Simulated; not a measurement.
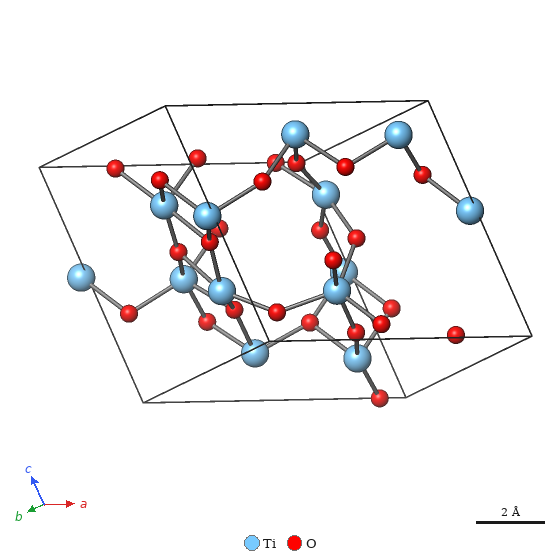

Ball-and-stick representation of a periodic structure, projected from a general direction. The wireframe shows the supercell. The host is TiO$_{2}$, in a cell of 30 sites, and the cell carries a charge of +2.

Question: Name the defect and give its surroundings.

Answer: An oxygen vacancy. Around the empty site lie three Ti and two O at about 2.1 to 2.2 Å.

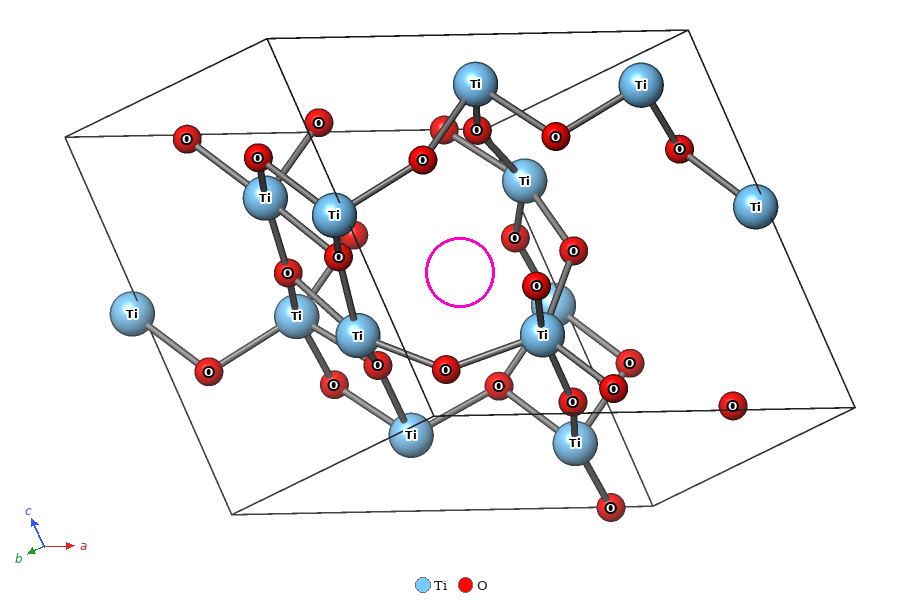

The same cell with a ring at the defect's site.

The atoms were relaxed in the host's cell with DFT PBE+U, scalar-relativistic, plane waves, PAW.

The PBE+U relaxation behind this (29 atoms in its input) took 71 s of wall time on 4 threads of Arm Neoverse V2, with a peak memory of 1.3 GiB. The machine was shared, and the program was a development build.
